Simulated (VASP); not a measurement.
```
CELL_PARAMETERS angstrom
2.35713 -2.35713 0.00000
2.35713 2.35713 0.00000
0.00000 0.00000 4.24944
ATOMIC_POSITIONS crystal
Ga 0.00000 0.00000 0.00000
Ga 0.50000 0.50000 0.50000
N 0.50000 0.00000 0.25000
N 0.00000 0.50000 0.75000
```

Space group I-4m2; a structure from a database of computed crystals, not necessarily the ambient phase; started from the database structure prototype, which need not be the ambient phase; changed on purpose from its base cell (epitaxial xy strain +4.8%).

The calculation used DFT, PBE, plane waves, PAW in VASP.

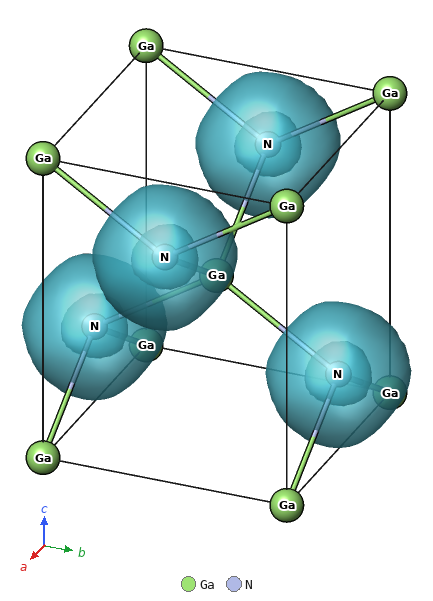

GaN. Isosurface of the ELF at 0.7 (cyan), seen at an oblique angle. Only the valence region is drawn (cores and ρ < 0.01 e/Å³ removed). Sticks mark near contacts.

In a PAW calculation such maps are meaningful between the atoms, not at the nuclei.

Identify the bonds, lone pairs and shells in this picture.

Answer. The ELF exceeds this value in two regions wrapped around N (the valence shell of each), counted in one cell of 4 atoms. Any copies at cell faces, edges or corners count once. Along the contacts the grid gives the following. Ga–N (1.98 Å): the ELF peaks at about 0.85 in the valence shell of N, 0.6 Å from its nucleus, and is about 0.55 at the midpoint.

Metal or insulator at this level of theory?

Answer. It is gapped, with a Kohn–Sham gap of 1.2 eV on the k-point mesh, an upper bound to the gap of this method.

Cost: the PBE single point behind this (2 atoms in its input) took 36 s of wall time on one MPI rank of Intel Xeon Platinum 8488C. Launch command: `mpirun -np 1 vasp_std`. The host was shared with other jobs, which can slow a run.
